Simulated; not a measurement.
The structure in question:

```xyz
12
Lattice="6.5632 0.0000 0.0000 0.0000 6.2410 0.0000 -0.1776 0.0000 3.1138" Properties=species:S:1:pos:R:3 pbc="T T T"
Li   -0.0888    3.1205    1.5569
Mn    3.2816    3.1205    0.0000
F     0.0000    4.4121    0.0000
F     0.0000    1.8289    0.0000
F     4.4818    3.1205    1.4530
F     1.9039    3.1205    1.6608
Li    3.1928    0.0000    1.5569
Mn    0.0000    0.0000    0.0000
F     3.2816    1.2916    0.0000
F     3.2816    4.9494    0.0000
F     1.2002    0.0000    1.4530
F     5.1855    0.0000    1.6608
```

> Interpret the file: composition, symmetry and coordination.

Chemical formula LiMnF4. Its lattice is base-centred monoclinic, its space group C2/m (No. 12). The cell has 12 atoms, namely 2 Li, 2 Mn, 8 F. The neighbours of Li are six F in a distorted octahedral arrangement at 2.00 to 2.02 Å. Each Mn has six F in a distorted octahedral arrangement at 1.83 to 2.16 Å. F takes two kinds of site: 4g with two Li and one Mn (2.02 Å to Li, 1.83 Å to Mn); 4i with two Mn and one Li (1.88 to 2.16 Å to Mn, 2.00 Å to Li). With all bonds counted the structure is a three-dimensional framework. Leaving out the bonds to Li, what remains is MnF4 chains along [001].

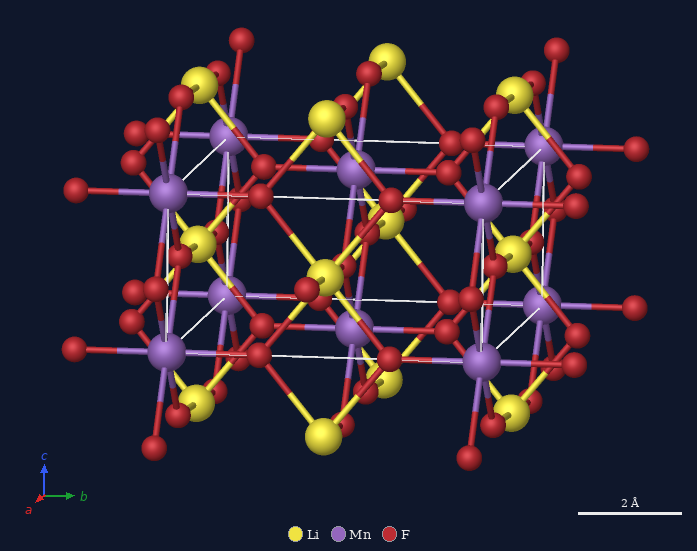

We look at a ball-and-stick model of the crystal slightly off an axis. The parallelepiped is the conventional unit cell. Neighbours across the faces are drawn wherever a bond reaches them. Colours: lithium yellow, manganese purple, fluorine red.

It goes back to a structure listed in the Materials Project. Earlier steps of the study may have refined or changed the cell and positions. An electronic-structure calculation with the program was run on it.

Timing: the r2SCAN single point behind this (6 atoms in its input) needed 2 min on one thread of Arm Neoverse V1, with a peak memory of 0.77 GiB. Launch command: `dft run input.yaml --threads 1 --pin off --max-ram 2560MiB --backend cpu --events-out ev --progress --plain --runs-dir out`. The host was shared, so the time is rough. The program was a development build.
